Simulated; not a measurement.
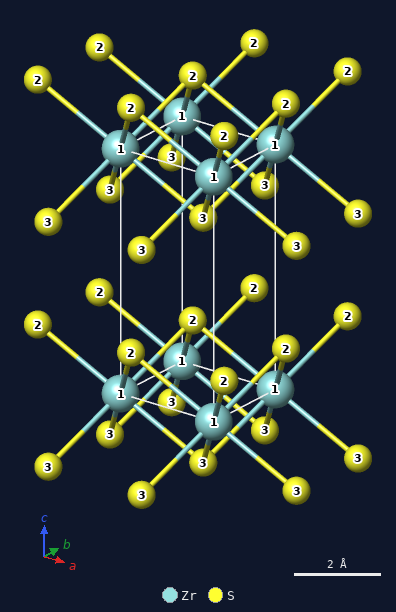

Reference structure: a symmetric starting cell of ZrS2. The picture is a ball-and-stick view of the cell of the calculation, seen slightly off an axis.

Theory: DFT PBE, scalar-relativistic, plane waves, PAW. Settings: plane-wave cutoff 420 eV; k-point mesh 9 × 9 × 6; occupations gaussian; smearing width 0.02 eV; no spin polarisation.

The variant: The cell is strained by −0.9 % along c and −3.9 % across it (volume −8.5 %) and the S atoms are displaced by 0.04 Å relative to the cell: S2 0.04 Å along +c. No relaxation follows. The starting cell wasn't computed here and needn't be at equilibrium, so the pressure needn't be due to the change alone.

### Predict the response.

The pressure is 11.6 GPa (not all of it need come from the change, since the unchanged cell can be under pressure at this level too). The principal stresses (compression positive) are 7.8 GPa along c and 13.6 GPa across it. The largest forces, 0.65 eV/Å, act on S2 and S3; on S2 it points along +c. The forces point along the displacements, not back (cosine 1.00). Near-neighbour distances before and after: S–Zr 2.553 → 2.499 Å. The space group stays P-3m1 (No. 164).

The changed structure in the same view:

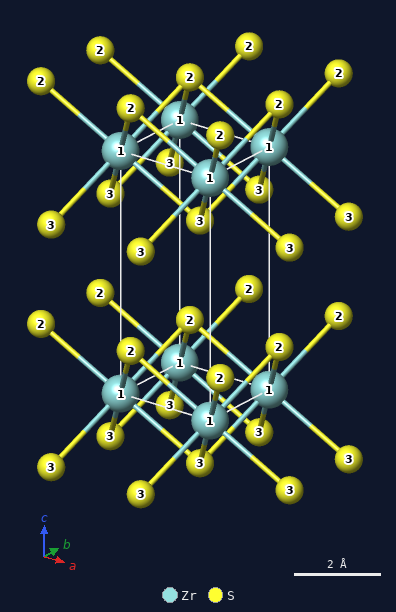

Run time: the PBE single point behind this (3 atoms in its input) took 3.2 s of wall time on one thread (processor not recorded). The program was a development build.
